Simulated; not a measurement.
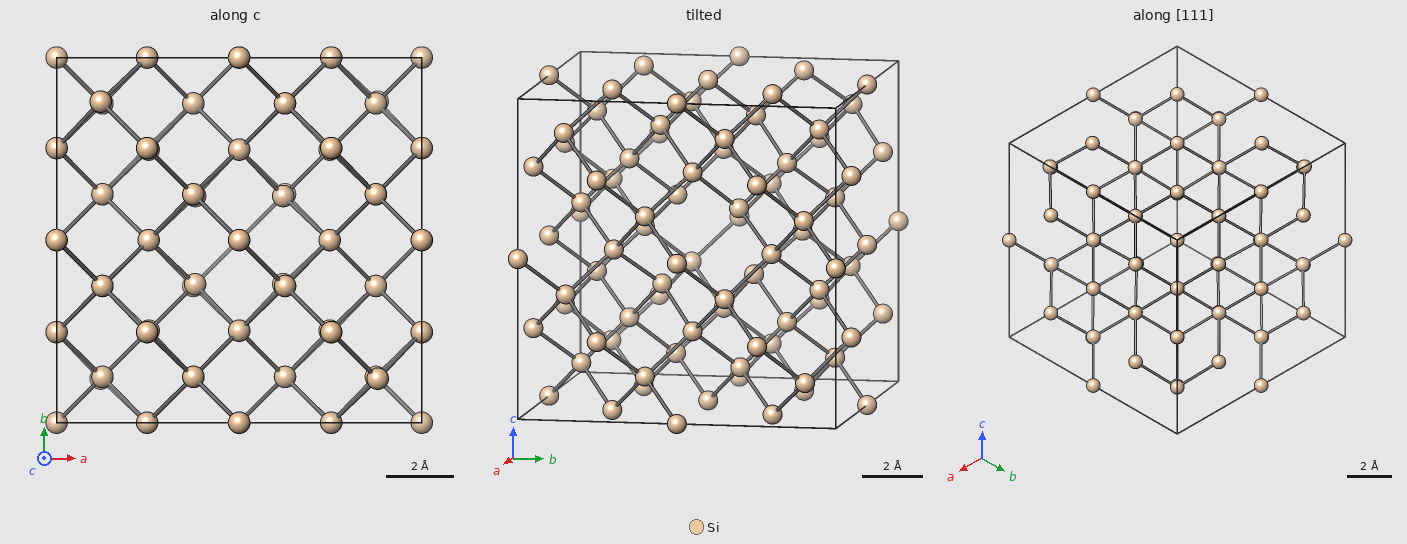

Structure drawing (ball-and-stick), viewed along the c axis, slightly off an axis and along [111]. Atoms at the boundary of the conventional unit cell (the box) are drawn once for each face, edge or corner they touch. Cell: a = 10.940 Å, b = 10.940 Å, c = 10.940 Å, α = 90.00°, β = 90.00°, γ = 90.00°.

The element is silicon. The structure has I-43m (No. 217) symmetry and a body-centred cubic lattice. The cell holds 62 atoms. Coordination numbers (contacts within bonding distance): Si 3 to 4 (mean 3.9). The bonds build a three-dimensional framework.

Starting structure: a structure listed in the Materials Project, repeated into a supercell with a point defect put in. Earlier steps of the study may have refined or changed the cell and positions. A calculation with the program used it as input.

The PBE path search behind this (31 atoms in its input) took 28 s of wall time on 4 threads of AMD EPYC 9R14 (Zen 4), with a peak memory of 1.6 GiB. The host was shared, so the time is rough. The program was a development build.
